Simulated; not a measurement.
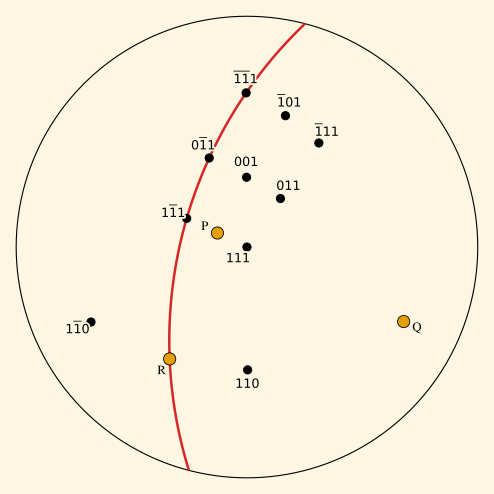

Stereographic projection of plane normals (upper hemisphere) centred on (1 1 1). Crystal: ErB₂Rh₃, a calculation's input that goes back to an entry of the Crystallography Open Database (an earlier step may have relaxed or displaced it). Symmetry computed with spglib at a tolerance of 0.002 Å; standard conventional cell.

a = 5.358 Å, b = 9.250 Å, c = 3.097 Å, α = 90.00°, β = 90.35°, γ = 90.00°.

Q: Index the poles marked P, Q, R.

A: P is (1 0 1), 16.1° from the centre; Q is (0 1 0), 73.9° from the centre; R is (1 0 0), 61.0° from the centre.

Q: Which zone does the coloured great circle trace?

A: The zone [0 1 1]: its poles satisfy k + l = 0.

Q: What is the angle between the normals of (−1 0 1) and (1 0 1), and what are their d_hkl = 1/|g|?

A: 60.1°; d = 2.688 Å and 2.674 Å.

The calculation behind this (6 atoms in its input) lasted 2.2 s of wall time on 2 threads (processor not recorded). The program was a development build.
